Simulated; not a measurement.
# A series of single points on Si

System: Si (2 atoms in the cell).
Method: Kohn-Sham DFT of a periodic cell, RPBE with D3(BJ), built-in PAW, no spin polarisation.

The 5 runs differ only in the geometry, by an even scaling of the cell at fixed fractional positions. The structure derives from a Materials Project entry.

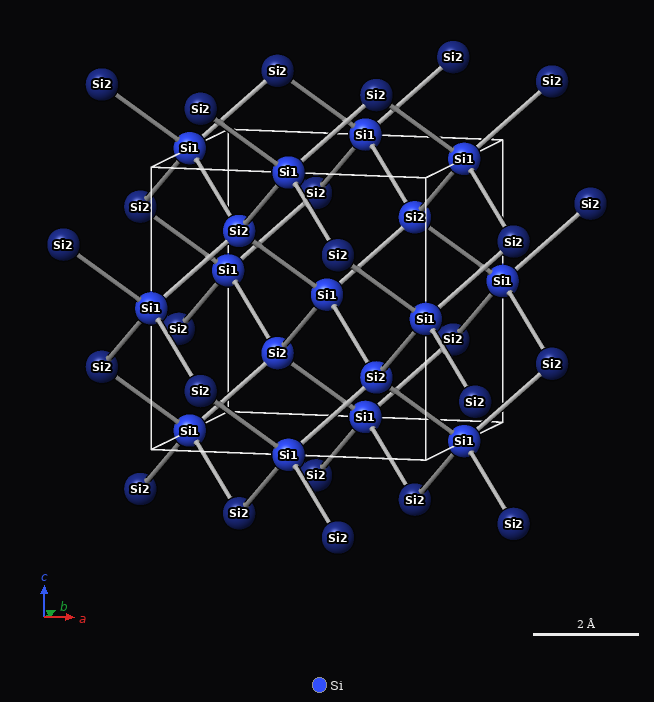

Figure 1. The structure of run 3 (ball-and-stick view of the cell 4 times as large as that of the calculation, set on its symmetry axes, seen slightly off an axis; neighbours outside the cell are drawn fainter; atoms are numbered from 1 in the order of the input).

**Input of run 3**
```yaml
crystal:
  lattice:
    - [0.0, 2.7218511865, 2.7218511865]
    - [2.7218511865, 0.0, 2.7218511865]
    - [2.7218511865, 2.7218511865, 0.0]
  atoms:
    - { symbol: Si, position: [0.5, 0.5, 0.5] }
    - { symbol: Si, position: [0.75, 0.75, 0.75] }
hamiltonian:
  xc: rpbe
  pseudopotentials: { kind: paw }
  dispersion: d3bj
kpoints:
  mp_grid: { grid: [8, 8, 8] }
scf:
  occupations: { method: fermi_dirac, width: 0.05 }
output:
  forces: true
  stress: true
  eigenvalues: true
```

Command:
```bash
dft run input.yaml --threads 2 --pin off --max-ram 5120MiB --backend cpu --events-out ev --progress --plain --runs-dir out
```

Lattice vectors (Å) and fractional positions of run 3:
```
   0.000000    2.721851    2.721851
   2.721851    0.000000    2.721851
   2.721851    2.721851    0.000000
Si  0.500000  0.500000  0.500000
Si  0.750000  0.750000  0.750000
```

Run 2 differs from it as follows:
```diff
-    - [0.0, 2.7218511865, 2.7218511865]
-    - [2.7218511865, 0.0, 2.7218511865]
-    - [2.7218511865, 2.7218511865, 0.0]
+    - [0.0, 2.7035831784, 2.7035831784]
+    - [2.7035831784, 0.0, 2.7035831784]
+    - [2.7035831784, 2.7035831784, 0.0]
```

**Results, with one run withheld**

```csv
run,volume per atom (Å³),"free energy per atom, from the lowest run given (meV)",pressure (GPa),gap on the mesh (eV)
1,18.955,0.00,−1.93,0.57
2,19.761,?,?,?
3,20.165,33.97,−6.71,0.68
4,20.568,52.29,−7.81,0.72
5,20.971,73.06,−8.65,0.75
```

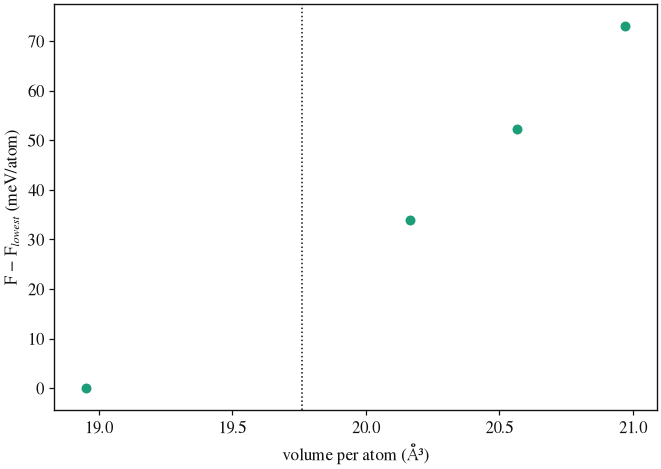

Figure 2. Free energy per atom of the runs given; the dotted line marks run 2.

Estimate the energy of run 2 from the others.

A quadratic polynomial in V^(−2/3) (the Birch–Murnaghan form), fitted to the 4 runs given, misses them by at most 0.12 meV per atom. With x = V^(−2/3) − 0.13509 Å⁻², it reads F = 33.034 − 9108.6 x + 5.7068e+05 x² (meV per atom). At run 2 it gives 19.03 meV per atom, and the run itself gives 18.74. The slope of the fit gives a pressure −dF/dV of −5.28 GPa there, and the run prints −5.36 GPa. The two needn't agree exactly: the fit is approximate, and the printed stress carries an error of its own. The fit has no minimum inside this range. The gap on the mesh goes, without turning, from 0.57 eV in run 1 to 0.75 eV in run 5; run 2 has 0.65 eV. These are gaps of this functional on this mesh, which can miss the band edges; they aren't the measured gap.

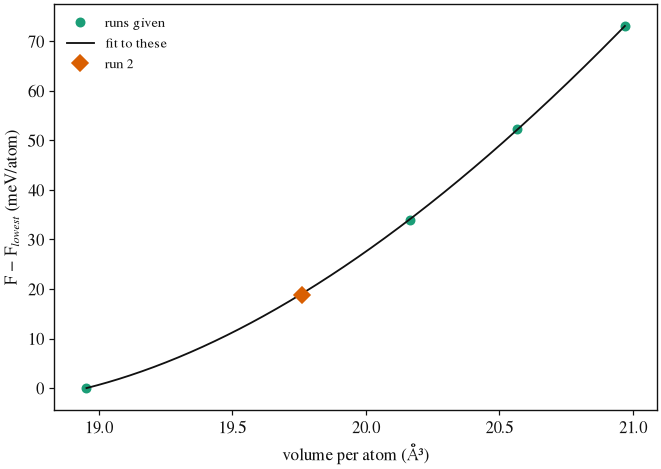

Figure 3. The fit and the withheld run.

**Output, shortened to warnings, some set-up lines, iterations and results (run 2)**
```
Basis set: ecut = 420 eV, 749 PW (Γ), exchange–correlation on 54×54×54 points (8 copies of the dense FFT grid, shifted against one another)
Symmetry: 48 space group operations
k-points: 29 of 512
Initial density: superposition of atomic densities (neutral atoms: chi_scale 0, normalization atom), corrected by the library's trained network
[...]
SCF iter   1: F=—  HF=-1280.196990 eV  |F-HF|=—  |Δ(HF+E_count)|=         —  Δρ=1.47e-3  dr2=5.14e-4  ethr=1.77e-3  ⟨swp⟩=5.9  Hψ=2048  notcnv=0
SCF iter   2: F=—  HF=-1280.197404 eV  |F-HF|=—  |Δ(HF+E_count)|=   4.13e-4  Δρ=6.91e-4  dr2=9.78e-5  ethr=6.43e-6  ⟨swp⟩=2.2  Hψ=585  notcnv=0
SCF iter   3: F=—  HF=-1280.197525 eV  |F-HF|=—  |Δ(HF+E_count)|=   1.22e-4  Δρ=1.24e-4  dr2=3.49e-6  ethr=1.22e-6  ⟨swp⟩=2.2  Hψ=343  notcnv=0
SCF iter   4: F=—  HF=-1280.197535 eV  |F-HF|=—  |Δ(HF+E_count)|=   9.90e-6  Δρ=2.19e-5  dr2=1.42e-7  ethr=4.36e-8  ⟨swp⟩=2.0  Hψ=351  notcnv=0
SCF iter   5: F=-1280.197536 eV  HF=-1280.197536 eV  |F-HF|=1.21e-9  |Δ(HF+E_count)|=   3.86e-7  Δρ=1.02e-6  dr2=1.84e-10  ethr=1.77e-9  ⟨swp⟩=2.0  Hψ=351  notcnv=0
SCF iter   6: F=-1280.197536 eV  HF=-1280.197536 eV  |F-HF|=1.21e-11  |Δ(HF+E_count)|=   1.65e-9  Δρ=1.61e-7  dr2=5.07e-12  ethr=2.30e-12  ⟨swp⟩=1.1  Hψ=740  notcnv=0
SCF 1 converged in 6 iterations: F = -1280.197536 eV  dr2 = 5.07e-12
SCF converged after 6 iterations
Free energy (F): -1280.197536 eV
Harris-Foulkes:  -1280.197536 eV  (|F-HF|=1.21e-11)
Internal energy: -1280.197514 eV  (E = F + TS)
E sigma→0 (E₀):  -1280.197525 eV
Entropy (-TS):   -0.000021 eV (-0.011 meV/atom)
Fermi energy:    6.753051 eV
--- Per-component energies (eV) ---
  E_band       = 10.857619
  E_kinetic    = 81.291289
  E_local      = -53.000346  (includes V_loc(G=0)·N_el)
  E_nonlocal   = 51.074683
  E_hartree    = 14.770424
  E_xc         = -110.796020
  E_vxc        = -93.579889  (∫ρ·V_xc dr)
  E_paw        = -1031.538702  (= ΣΔE_a)
  E_vpaw       = -4.468981  (= ΣTr[D̂ρ^β])
  E_aug_tail   = 0.000012  (compensation charges beyond the density's cutoff)
  E_ewald      = -229.526453
  E_disp       = -2.424435  (pairwise vdW)
  E_core_change = -0.047966  (= ΣΔE_core)
  E_smearing   = -0.000021  (= −TS)
  E_closure    = 0.000000  (closes the sum)
  Σ components = -1280.197536   (vs F -1280.197536, Δ=0.00e0)
--- Forces (eV/Å), atoms counted from 1 ---
  atom   1  Si     0.00000000    -0.00000000     0.00000000
  atom   2  Si    -0.00000000     0.00000000     0.00000000
  max |Σ_I F_I| component: 1.85e-17 eV/Å
--- Stress (GPa, compression-positive) ---
       -5.356238      -0.000000      -0.000000
       -0.000000      -5.356238      -0.000000
       -0.000000      -0.000000      -5.356238
  P = ⅓ Tr σ = -5.3562 GPa (-53.562 kbar)
```

Notes: Points of doubt noted for this run: forces on files of another functional.

Run times: 5 timed runs behind this (RPBE+D3(BJ) single point; inputs of 2 atoms) needed 1.1 to 1.2 s of wall time each (median 1.2 s), on 2 threads of Intel Xeon at 2.7 GHz. The hosts were shared, and the program was a development build.
